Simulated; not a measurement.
# Geometry relaxation of AlP (part 1 of 2)

- system: AlP (slab, 12 atoms in the cell)
- method: DFT PBEsol, scalar-relativistic, plane waves, PAW, no spin polarisation

The structure derives from a Materials Project entry. The input holds or restrains some coordinates. Forces given for the steps count only the free coordinates. It belongs to a series of runs on one base structure; here: clean slab, lower half held.

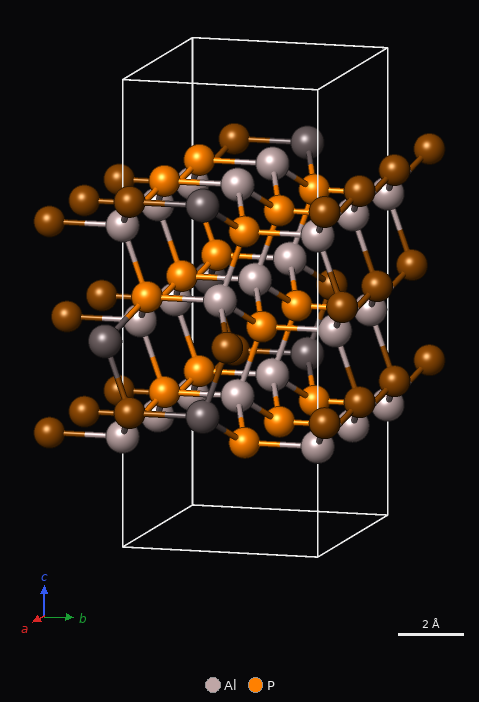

Figure 1. The input geometry (ball-and-stick view of the 2 × 1 repeat of the cell, with the vacuum cut short, seen slightly off an axis; neighbours outside the cell are drawn fainter). An atom can appear more than once, as a periodic image. Near neighbours in the periodic cell (some may lie outside the picture): Al has 3 P at 2.37 to 2.38 Å; P has 3 Al at 2.37 to 2.38 Å; Al has 4 P at 2.37 to 2.38 Å; P has 4 Al at 2.37 to 2.38 Å.

**Results in brief**

| quantity | value |
| --- | --- |
| outcome | converged under the restraints of the input |
| electrons treated | 48 |
| free energy | −7591.0116 eV |
| work function, top face | 5.01 eV |
| work function, bottom face | 4.47 eV |
| Fermi energy | −0.532 eV |
| gap on the k-point mesh | 0.94 eV |
| final volume | 607.23 Å³ |
| work function (upper face) | 5.01 eV |
| largest force (length of the vector) at the end, held atoms and coordinates included | 1.861 eV/Å |
| hardware | 2 threads of Intel Xeon @ 2.70GHz, 189 GiB of memory available, shared host |
| wall time | 1.7 min (CPU time 3.3 min) |
| peak memory | 0.84 GiB |

**Input**
```yaml
crystal:
  lattice:
    - [3.8616872938, 0.0, 0.0]
    - [0.0, 6.339630319, 0.0]
    - [0.0, 0.0, 24.8034116952]
  atoms:
    - { symbol: Al, position: [0.0, 0.9999131194, 0.3426947915] }
    - { symbol: P, position: [0.0, 0.6250868806, 0.3426947915] }
    - { symbol: Al, position: [0.5, 0.4999131194, 0.3876391368] }
    - { symbol: P, position: [0.5, 0.1250868806, 0.3876391368] }
    - { symbol: Al, position: [0.5, 0.9999131194, 0.4775278274] }
    - { symbol: P, position: [0.5, 0.6250868806, 0.4775278274] }
    - { symbol: Al, position: [0.0, 0.4999131194, 0.5224721726] }
    - { symbol: P, position: [0.0, 0.1250868806, 0.5224721726] }
    - { symbol: Al, position: [0.0, 0.9999131194, 0.6123608632] }
    - { symbol: P, position: [0.0, 0.6250868806, 0.6123608632] }
    - { symbol: Al, position: [0.5, 0.4999131194, 0.6573052085] }
    - { symbol: P, position: [0.5, 0.1250868806, 0.6573052085] }
basis:
  ecutwfc: 420
kpoints:
  mp_grid: { grid: [7, 4, 1] }
hamiltonian:
  xc: pbesol
scf:
  occupations: { method: gaussian, width: 0.05 }
output:
  forces: true
  eigenvalues: true
  write_density: true
  write_potential: true
  elf: true
  volumetric_format: npy
relax:
  adjacent_minimum: "off"
  f_tol: 0.03
  max_steps: 70
  constraints: [{ sites: [0, 1, 2, 3, 4, 5] }]
efield:
  axis: 3
  dipole_correction: true
  ramp_width: 0.04
```

Launch command:
```bash
dft run input.yaml --threads 2 --pin off --max-ram 5120MiB --backend cpu --events-out ev --progress --plain --runs-dir out
```

**What the program printed**
```
Engine: dft, x86_64-unknown-linux-gnu
Pseudopotentials: kind: paw
Pseudopotential: Al, paw, valence charge 3, recommended cutoff 420 eV (normal), Al.paw
Pseudopotential: P, paw, valence charge 5, recommended cutoff 420 eV (normal), P.paw
Functional definition: PBEsol
  exchange = pbesol_x
  correlation = pbesol_c
Crystal: 12 atoms, lattice volume = 607.229 Å³
Basis set: ecut = 420 eV, 11931 PW (Γ), exchange–correlation on 54×90×360 points (8 copies of the dense FFT grid, shifted against one another)
Bands: 36, of which v1, the nominal top of the filled ones, is band 24 counted from 1 (23 counted from 0)
Symmetry: 2 space group operations
k-points: 12 of 28 (time reversal used)
Non-local potential: Al, projectors of the file, l = 0: 2, l = 1: 2, l = 2: 1
Non-local potential: P, projectors of the file, l = 0: 2, l = 1: 2, l = 2: 2
PAW form: soft (Blöchl's): semilocal exchange-correlation on the pseudo side does not see the compensation charge
PAW frozen core: Al, regenerated for the run's functional, and the local potential with it (the file was generated under x = pbe(κ = 0.804, μ = 0.2195149727645171), c = pbe(β = 0.06672455060314922))
PAW frozen core: P, regenerated for the run's functional, and the local potential with it (the file was generated under x = pbe(κ = 0.804, μ = 0.2195149727645171), c = pbe(β = 0.06672455060314922))
PAW one-centre angular grid: Al, 110 points (default); XC on 64 Gauss nodes
PAW one-centre angular grid: P, 110 points (default); XC on 64 Gauss nodes
Initial density: superposition of atomic densities (neutral atoms: chi_scale 0, normalization atom), corrected by the library's trained network
Initial wavefunctions: pseudopotential atomic-orbital guess
Functional: x = pbesol(κ = 0.804, μ = 0.12345679012345678), c = pbesol(β = 0.046)
SCF iter   1: F=—  HF=-7590.334104 eV  |F-HF|=—  |Δ(HF+E_count)|=         —  Δρ=2.44e-3  dr2=7.51e-2  ethr=1.77e-3  p=0.000 e·Å  D=1.71e-14 V/Å  ΔV_dip=-0.00 eV  dr2_dipole=6.16e-9  V_vac-E_F(+/−)=4.40/4.40 eV  ⟨swp⟩=9.9  Hψ=2948  notcnv=0  defer=24
efield: sawtooth ramp at fractional position 0.9800 (placed from the atoms, in the widest stretch of the axis that holds none; the zero of the levels goes with the place), width 0.0400; the density the first Hamiltonian is built on has a dipole p = 0.000 e·Å; the dipole correction subtracts the counter field D = 1.71e-14 V/Å, which shifts the + side's vacuum level by -0.00 eV against the − side's; the planar-averaged density in the ramp window peaks in size at 1.3e-6 e/Å³
preconditioner: auto → Resta (q_TF=auto, 1.787 Å⁻¹)  ε∞=2.8  [insulator: Δε(μ)=0.725 eV  Ē_g=7.759 eV  σ=0.050 eV  W_gap=1.00  n_scr=46 (ndim 8)  ℏωp=10.4 eV  f_vac=0.518  D(μ)=0.00/eV (n_scr^D=0)  ε∞_Penn≈2.8  vacuum switching on, ρ_ref=4.4e-3 e/Å³]
SCF iter   2: F=—  HF=-7590.320185 eV  |F-HF|=—  |Δ(HF+E_count)|=   1.39e-2  Δρ=8.30e-4  dr2=6.49e-3  ethr=1.56e-4  p=0.000 e·Å  D=9.47e-6 V/Å  ΔV_dip=-0.00 eV  dr2_dipole=3.41e-8  V_vac-E_F(+/−)=4.44/4.44 eV  ⟨swp⟩=3.0  Hψ=816  notcnv=0  defer=67
SCF iter   3: F=—  HF=-7590.320294 eV  |F-HF|=—  |Δ(HF+E_count)|=   1.09e-4  Δρ=3.94e-4  dr2=1.29e-3  ethr=1.35e-5  p=-0.000 e·Å  D=-2.11e-5 V/Å  ΔV_dip=0.00 eV  dr2_dipole=7.34e-8  V_vac-E_F(+/−)=4.44/4.44 eV  ⟨swp⟩=2.6  Hψ=618  notcnv=0  defer=67
SCF iter   4: F=—  HF=-7590.320621 eV  |F-HF|=—  |Δ(HF+E_count)|=   3.27e-4  Δρ=1.11e-4  dr2=1.53e-4  ethr=2.68e-6  p=0.000 e·Å  D=4.28e-5 V/Å  ΔV_dip=-0.00 eV  dr2_dipole=4.86e-7  V_vac-E_F(+/−)=4.44/4.45 eV  ⟨swp⟩=3.0  Hψ=625  notcnv=0  defer=67
SCF iter   5: F=—  HF=-7590.320667 eV  |F-HF|=—  |Δ(HF+E_count)|=   4.58e-5  Δρ=3.18e-5  dr2=3.19e-5  ethr=3.19e-7  p=-0.000 e·Å  D=-9.63e-5 V/Å  ΔV_dip=0.00 eV  dr2_dipole=2.34e-6  V_vac-E_F(+/−)=4.44/4.44 eV  ⟨swp⟩=2.2  Hψ=550  notcnv=0  defer=67
SCF iter   6: F=-7590.320662 eV  HF=-7590.320668 eV  |F-HF|=5.39e-6  |Δ(HF+E_count)|=   9.53e-7  Δρ=1.62e-5  dr2=6.62e-6  ethr=4.69e-8  p=0.000 e·Å  D=9.61e-5 V/Å  ΔV_dip=-0.00 eV  dr2_dipole=2.23e-6  V_vac-E_F(+/−)=4.44/4.45 eV  ⟨swp⟩=25.3  Hψ=5415  notcnv=0
SCF 1 converged in 6 iterations: F = -7590.320662 eV  dr2 = 6.62e-6
  greatest PAW one-centre occupation: 0.784 electrons in one spin orbital (limit 2), on the P atom at site 11 (counted from 0), in its partial waves of l = 0
relax step   1: F+E_penalty+E_count = -7590.32066235 eV  Δ(F+E_penalty+E_count) = +0.000e0 eV  max|allowed force component| = 1.379e0 eV/Å  Δτ_max = 0.0000 Å  (6 SCF iters, dr2 threshold 2.25e-5 eV, accepted)
Initial density: handed on by an earlier stage of this run
Initial wavefunctions: those handed on with the density
iter 1 solved again at ethr=9.94e-5 eV; its pass at ethr=3.10e-3 eV (dr2=4.77e-2 eV) is discarded
SCF iter   1: F=—  HF=-7590.730396 eV  |F-HF|=—  |Δ(HF+E_count)|=         —  Δρ=2.34e-3  dr2=4.72e-2  ethr=9.94e-5  p=0.000 e·Å  D=9.61e-5 V/Å  ΔV_dip=-0.00 eV  dr2_dipole=5.31e-5  V_vac-E_F(+/−)=4.44/4.44 eV  ⟨swp⟩=2.0  Hψ=2043  notcnv=0  defer=76
efield: sawtooth ramp at fractional position 0.9800 (handed on by an earlier solve), width 0.0400; the density the first Hamiltonian is built on has a dipole p = 0.000 e·Å; the dipole correction subtracts the counter field D = 9.61e-5 V/Å, which shifts the + side's vacuum level by -0.00 eV against the − side's; the planar-averaged density in the ramp window peaks in size at 1.1e-7 e/Å³
preconditioner: auto → Resta (q_TF=auto, 1.787 Å⁻¹)  ε∞=2.8  [insulator: Δε(μ)=0.922 eV  Ē_g=7.858 eV  σ=0.050 eV  W_gap=1.00  n_scr=46 (ndim 8)  ℏωp=10.4 eV  f_vac=0.522  D(μ)=0.00/eV (n_scr^D=0)  ε∞_Penn≈2.8  vacuum switching on, ρ_ref=4.5e-3 e/Å³]
SCF iter   2: F=—  HF=-7590.724192 eV  |F-HF|=—  |Δ(HF+E_count)|=   6.20e-3  Δρ=1.08e-3  dr2=8.41e-3  ethr=9.83e-5  p=0.002 e·Å  D=4.99e-4 V/Å  ΔV_dip=-0.01 eV  dr2_dipole=5.04e-4  V_vac-E_F(+/−)=4.44/4.45 eV  ⟨swp⟩=2.1  Hψ=610  notcnv=0  defer=76
SCF iter   3: F=—  HF=-7590.724914 eV  |F-HF|=—  |Δ(HF+E_count)|=   7.21e-4  Δρ=4.23e-4  dr2=4.42e-3  ethr=1.75e-5  p=-0.016 e·Å  D=-4.76e-3 V/Å  ΔV_dip=0.12 eV  dr2_dipole=1.02e-3  V_vac-E_F(+/−)=4.55/4.43 eV  ⟨swp⟩=2.8  Hψ=690  notcnv=0  defer=76
SCF iter   4: F=—  HF=-7590.724969 eV  |F-HF|=—  |Δ(HF+E_count)|=   5.49e-5  Δρ=2.04e-4  dr2=1.82e-3  ethr=9.22e-6  p=-0.003 e·Å  D=-1.02e-3 V/Å  ΔV_dip=0.03 eV  dr2_dipole=1.06e-3  V_vac-E_F(+/−)=4.49/4.46 eV  ⟨swp⟩=2.0  Hψ=482  notcnv=0  defer=76
SCF iter   5: F=—  HF=-7590.724803 eV  |F-HF|=—  |Δ(HF+E_count)|=   1.66e-4  Δρ=7.40e-5  dr2=1.15e-4  ethr=3.79e-6  p=-0.012 e·Å  D=-3.47e-3 V/Å  ΔV_dip=0.09 eV  dr2_dipole=1.47e-5  V_vac-E_F(+/−)=4.54/4.45 eV  ⟨swp⟩=1.9  Hψ=448  notcnv=0  defer=76
SCF iter   6: F=-7590.724824 eV  HF=-7590.724823 eV  |F-HF|=1.27e-6  |Δ(HF+E_count)|=   1.96e-5  Δρ=3.12e-5  dr2=1.80e-5  ethr=2.08e-7  p=-0.013 e·Å  D=-3.82e-3 V/Å  ΔV_dip=0.09 eV  dr2_dipole=2.49e-6  V_vac-E_F(+/−)=4.54/4.45 eV  ⟨swp⟩=24.0  Hψ=5097  notcnv=0
SCF 2 converged in 6 iterations: F = -7590.724824 eV  dr2 = 1.80e-5
  greatest PAW one-centre occupation: 0.787 electrons in one spin orbital (limit 2), on the P atom at site 11 (counted from 0), in its partial waves of l = 0
relax step   2: F+E_penalty+E_count = -7590.72482408 eV  Δ(F+E_penalty+E_count) = -4.042e-1 eV  max|allowed force component| = 9.385e-1 eV/Å  Δτ_max = 0.1948 Å  (6 SCF iters, dr2 threshold 1.00e-4 eV, accepted)
SCF iter   1: F=—  HF=-7590.944426 eV  |F-HF|=—  |Δ(HF+E_count)|=         —  Δρ=2.10e-3  dr2=4.55e-2  ethr=8.86e-4  p=-0.013 e·Å  D=-3.82e-3 V/Å  ΔV_dip=0.09 eV  dr2_dipole=2.75e-3  V_vac-E_F(+/−)=4.55/4.45 eV  ⟨swp⟩=5.1  Hψ=1463  notcnv=0  defer=68
efield: sawtooth ramp at fractional position 0.9800 (handed on by an earlier solve), width 0.0400; the density the first Hamiltonian is built on has a dipole p = -0.013 e·Å; the dipole correction subtracts the counter field D = -3.82e-3 V/Å, which shifts the + side's vacuum level by +0.09 eV against the − side's; the planar-averaged density in the ramp window peaks in size at 8.3e-8 e/Å³
preconditioner: auto → Resta (q_TF=auto, 1.787 Å⁻¹)  ε∞=2.8  [insulator: Δε(μ)=0.933 eV  Ē_g=7.889 eV  σ=0.050 eV  W_gap=1.00  n_scr=46 (ndim 8)  ℏωp=10.4 eV  f_vac=0.526  D(μ)=0.00/eV (n_scr^D=0)  ε∞_Penn≈2.8  vacuum switching on, ρ_ref=4.5e-3 e/Å³]
SCF iter   2: F=—  HF=-7590.939345 eV  |F-HF|=—  |Δ(HF+E_count)|=   5.08e-3  Δρ=1.08e-3  dr2=1.12e-2  ethr=9.47e-5  p=-0.039 e·Å  D=-1.18e-2 V/Å  ΔV_dip=0.29 eV  dr2_dipole=6.30e-4  V_vac-E_F(+/−)=4.74/4.45 eV  ⟨swp⟩=2.0  Hψ=729  notcnv=0  defer=78
SCF iter   3: F=—  HF=-7590.940942 eV  |F-HF|=—  |Δ(HF+E_count)|=   1.60e-3  Δρ=5.35e-4  dr2=5.58e-3  ethr=2.33e-5  p=-0.025 e·Å  D=-7.51e-3 V/Å  ΔV_dip=0.19 eV  dr2_dipole=2.26e-3  V_vac-E_F(+/−)=4.65/4.47 eV  ⟨swp⟩=2.2  Hψ=603  notcnv=0  defer=78
SCF iter   4: F=—  HF=-7590.941322 eV  |F-HF|=—  |Δ(HF+E_count)|=   3.80e-4  Δρ=2.00e-4  dr2=1.93e-3  ethr=1.16e-5  p=-0.046 e·Å  D=-1.37e-2 V/Å  ΔV_dip=0.34 eV  dr2_dipole=4.59e-4  V_vac-E_F(+/−)=4.79/4.45 eV  ⟨swp⟩=2.5  Hψ=593  notcnv=0  defer=78
SCF iter   5: F=—  HF=-7590.941216 eV  |F-HF|=—  |Δ(HF+E_count)|=   1.07e-4  Δρ=8.01e-5  dr2=1.33e-4  ethr=4.03e-6  p=-0.041 e·Å  D=-1.23e-2 V/Å  ΔV_dip=0.30 eV  dr2_dipole=2.42e-5  V_vac-E_F(+/−)=4.77/4.46 eV  ⟨swp⟩=2.0  Hψ=476  notcnv=0  defer=78
SCF iter   6: F=-7590.941253 eV  HF=-7590.941244 eV  |F-HF|=8.15e-6  |Δ(HF+E_count)|=   2.87e-5  Δρ=3.43e-5  dr2=1.51e-5  ethr=1.15e-7  p=-0.043 e·Å  D=-1.29e-2 V/Å  ΔV_dip=0.32 eV  dr2_dipole=1.62e-7  V_vac-E_F(+/−)=4.78/4.46 eV  ⟨swp⟩=24.5  Hψ=5202  notcnv=0
SCF 3 converged in 6 iterations: F = -7590.941253 eV  dr2 = 1.51e-5
  greatest PAW one-centre occupation: 0.792 electrons in one spin orbital (limit 2), on the P atom at site 11 (counted from 0), in its partial waves of l = 0
relax step   3: F+E_penalty+E_count = -7590.94125264 eV  Δ(F+E_penalty+E_count) = -2.164e-1 eV  max|allowed force component| = 5.238e-1 eV/Å  Δτ_max = 0.1948 Å  (6 SCF iters, dr2 threshold 5.51e-5 eV, accepted)
SCF iter   1: F=—  HF=-7591.002028 eV  |F-HF|=—  |Δ(HF+E_count)|=         —  Δρ=1.99e-3  dr2=3.13e-2  ethr=7.98e-4  p=-0.043 e·Å  D=-1.29e-2 V/Å  ΔV_dip=0.32 eV  dr2_dipole=2.44e-5  V_vac-E_F(+/−)=4.78/4.46 eV  ⟨swp⟩=4.5  Hψ=1310  notcnv=0  defer=78
efield: sawtooth ramp at fractional position 0.9800 (handed on by an earlier solve), width 0.0400; the density the first Hamiltonian is built on has a dipole p = -0.043 e·Å; the dipole correction subtracts the counter field D = -1.29e-2 V/Å, which shifts the + side's vacuum level by +0.32 eV against the − side's; the planar-averaged density in the ramp window peaks in size at 4.9e-8 e/Å³
preconditioner: auto → Resta (q_TF=auto, 1.787 Å⁻¹)  ε∞=2.7  [insulator: Δε(μ)=0.935 eV  Ē_g=7.912 eV  σ=0.050 eV  W_gap=1.00  n_scr=46 (ndim 8)  ℏωp=10.4 eV  f_vac=0.529  D(μ)=0.00/eV (n_scr^D=0)  ε∞_Penn≈2.7  vacuum switching on, ρ_ref=4.5e-3 e/Å³]
SCF iter   2: F=—  HF=-7591.002057 eV  |F-HF|=—  |Δ(HF+E_count)|=   2.93e-5  Δρ=1.05e-3  dr2=8.24e-3  ethr=6.51e-5  p=-0.047 e·Å  D=-1.40e-2 V/Å  ΔV_dip=0.35 eV  dr2_dipole=2.68e-4  V_vac-E_F(+/−)=4.81/4.47 eV  ⟨swp⟩=2.0  Hψ=741  notcnv=0  defer=79
SCF iter   3: F=—  HF=-7591.005155 eV  |F-HF|=—  |Δ(HF+E_count)|=   3.10e-3  Δρ=2.89e-4  dr2=1.78e-3  ethr=1.72e-5  p=-0.067 e·Å  D=-1.99e-2 V/Å  ΔV_dip=0.49 eV  dr2_dipole=3.68e-4  V_vac-E_F(+/−)=4.96/4.46 eV  ⟨swp⟩=2.0  Hψ=619  notcnv=0  defer=79
SCF iter   4: F=—  HF=-7591.005534 eV  |F-HF|=—  |Δ(HF+E_count)|=   3.79e-4  Δρ=1.51e-4  dr2=1.40e-3  ethr=3.72e-6  p=-0.057 e·Å  D=-1.71e-2 V/Å  ΔV_dip=0.42 eV  dr2_dipole=7.91e-4  V_vac-E_F(+/−)=4.90/4.48 eV  ⟨swp⟩=2.1  Hψ=527  notcnv=0  defer=79
SCF iter   5: F=—  HF=-7591.005396 eV  |F-HF|=—  |Δ(HF+E_count)|=   1.39e-4  Δρ=6.30e-5  dr2=1.25e-4  ethr=2.92e-6  p=-0.064 e·Å  D=-1.90e-2 V/Å  ΔV_dip=0.47 eV  dr2_dipole=2.56e-5  V_vac-E_F(+/−)=4.94/4.47 eV  ⟨swp⟩=1.4  Hψ=447  notcnv=0  defer=79
SCF iter   6: F=-7591.005398 eV  HF=-7591.005403 eV  |F-HF|=5.02e-6  |Δ(HF+E_count)|=   7.35e-6  Δρ=2.37e-5  dr2=1.38e-5  ethr=1.78e-7  p=-0.065 e·Å  D=-1.95e-2 V/Å  ΔV_dip=0.48 eV  dr2_dipole=3.79e-6  V_vac-E_F(+/−)=4.95/4.47 eV  ⟨swp⟩=24.2  Hψ=5195  notcnv=0
SCF 4 converged in 6 iterations: F = -7591.005398 eV  dr2 = 1.38e-5
  greatest PAW one-centre occupation: 0.796 electrons in one spin orbital (limit 2), on the P atom at site 11 (counted from 0), in its partial waves of l = 0
relax step   4: F+E_penalty+E_count = -7591.00539788 eV  Δ(F+E_penalty+E_count) = -6.415e-2 eV  max|allowed force component| = 1.163e-1 eV/Å  Δτ_max = 0.1948 Å  (6 SCF iters, dr2 threshold 8.54e-5 eV, accepted)
SCF iter   1: F=—  HF=-7591.016660 eV  |F-HF|=—  |Δ(HF+E_count)|=         —  Δρ=2.17e-3  dr2=2.67e-2  ethr=3.54e-4  p=-0.065 e·Å  D=-1.95e-2 V/Å  ΔV_dip=0.48 eV  dr2_dipole=4.31e-5  V_vac-E_F(+/−)=4.96/4.47 eV  ⟨swp⟩=5.0  Hψ=1255  notcnv=0  defer=75
efield: sawtooth ramp at fractional position 0.9800 (handed on by an earlier solve), width 0.0400; the density the first Hamiltonian is built on has a dipole p = -0.065 e·Å; the dipole correction subtracts the counter field D = -1.95e-2 V/Å, which shifts the + side's vacuum level by +0.48 eV against the − side's; the planar-averaged density in the ramp window peaks in size at 2.8e-8 e/Å³
preconditioner: auto → Resta (q_TF=auto, 1.787 Å⁻¹)  ε∞=2.7  [insulator: Δε(μ)=0.938 eV  Ē_g=7.920 eV  σ=0.050 eV  W_gap=1.00  n_scr=46 (ndim 8)  ℏωp=10.4 eV  f_vac=0.528  D(μ)=0.00/eV (n_scr^D=0)  ε∞_Penn≈2.7  vacuum switching on, ρ_ref=4.5e-3 e/Å³]
SCF iter   2: F=—  HF=-7591.012096 eV  |F-HF|=—  |Δ(HF+E_count)|=   4.56e-3  Δρ=1.13e-3  dr2=6.33e-3  ethr=5.56e-5  p=-0.069 e·Å  D=-2.05e-2 V/Å  ΔV_dip=0.51 eV  dr2_dipole=3.78e-7  V_vac-E_F(+/−)=4.98/4.47 eV  ⟨swp⟩=2.0  Hψ=651  notcnv=0  defer=75
SCF iter   3: F=—  HF=-7591.011639 eV  |F-HF|=—  |Δ(HF+E_count)|=   4.57e-4  Δρ=2.21e-4  dr2=1.14e-3  ethr=1.32e-5  p=-0.067 e·Å  D=-1.99e-2 V/Å  ΔV_dip=0.49 eV  dr2_dipole=3.01e-4  V_vac-E_F(+/−)=4.97/4.48 eV  ⟨swp⟩=2.0  Hψ=536  notcnv=0  defer=75
SCF iter   4: F=—  HF=-7591.011505 eV  |F-HF|=—  |Δ(HF+E_count)|=   1.34e-4  Δρ=8.09e-5  dr2=2.81e-4  ethr=2.38e-6  p=-0.075 e·Å  D=-2.22e-2 V/Å  ΔV_dip=0.55 eV  dr2_dipole=1.23e-4  V_vac-E_F(+/−)=5.02/4.47 eV  ⟨swp⟩=2.1  Hψ=594  notcnv=0  defer=75
SCF iter   5: F=—  HF=-7591.011483 eV  |F-HF|=—  |Δ(HF+E_count)|=   2.21e-5  Δρ=3.64e-5  dr2=2.56e-5  ethr=5.86e-7  p=-0.072 e·Å  D=-2.13e-2 V/Å  ΔV_dip=0.53 eV  dr2_dipole=3.92e-6  V_vac-E_F(+/−)=5.00/4.47 eV  ⟨swp⟩=2.0  Hψ=485  notcnv=0  defer=75
SCF iter   6: F=—  HF=-7591.011394 eV  |F-HF|=—  |Δ(HF+E_count)|=   8.89e-5  Δρ=1.58e-5  dr2=4.55e-6  ethr=5.34e-8  p=-0.072 e·Å  D=-2.15e-2 V/Å  ΔV_dip=0.53 eV  dr2_dipole=3.35e-9  V_vac-E_F(+/−)=5.01/4.47 eV  ⟨swp⟩=2.1  Hψ=629  notcnv=0  defer=75
SCF iter   7: F=—  HF=-7591.011396 eV  |F-HF|=—  |Δ(HF+E_count)|=   1.68e-6  Δρ=6.50e-6  dr2=6.50e-7  ethr=9.48e-9  p=-0.072 e·Å  D=-2.15e-2 V/Å  ΔV_dip=0.53 eV  dr2_dipole=4.82e-8  V_vac-E_F(+/−)=5.01/4.47 eV  ⟨swp⟩=2.0  Hψ=518  notcnv=0  defer=75
SCF iter   8: F=—  HF=-7591.011396 eV  |F-HF|=—  |Δ(HF+E_count)|=   4.79e-7  Δρ=2.39e-6  dr2=1.16e-7  ethr=1.35e-9  p=-0.072 e·Å  D=-2.16e-2 V/Å  ΔV_dip=0.53 eV  dr2_dipole=1.44e-9  V_vac-E_F(+/−)=5.01/4.47 eV  ⟨swp⟩=2.0  Hψ=574  notcnv=0  defer=75
SCF iter   9: F=-7591.011396 eV  HF=-7591.011396 eV  |F-HF|=4.79e-9  |Δ(HF+E_count)|=   5.12e-8  Δρ=7.48e-7  dr2=6.87e-9  ethr=2.08e-10  p=-0.072 e·Å  D=-2.16e-2 V/Å  ΔV_dip=0.54 eV  dr2_dipole=4.89e-10  V_vac-E_F(+/−)=5.01/4.47 eV  ⟨swp⟩=21.1  Hψ=4014  notcnv=0
SCF 5 converged in 9 iterations: F = -7591.011396 eV  dr2 = 6.87e-9
relax step   5: F+E_penalty+E_count = -7591.01139620 eV  Δ(F+E_penalty+E_count) = -5.998e-3 eV  max|allowed force component| = 4.282e-2 eV/Å  Δτ_max = 0.0979 Å  (9 SCF iters, accepted)
```
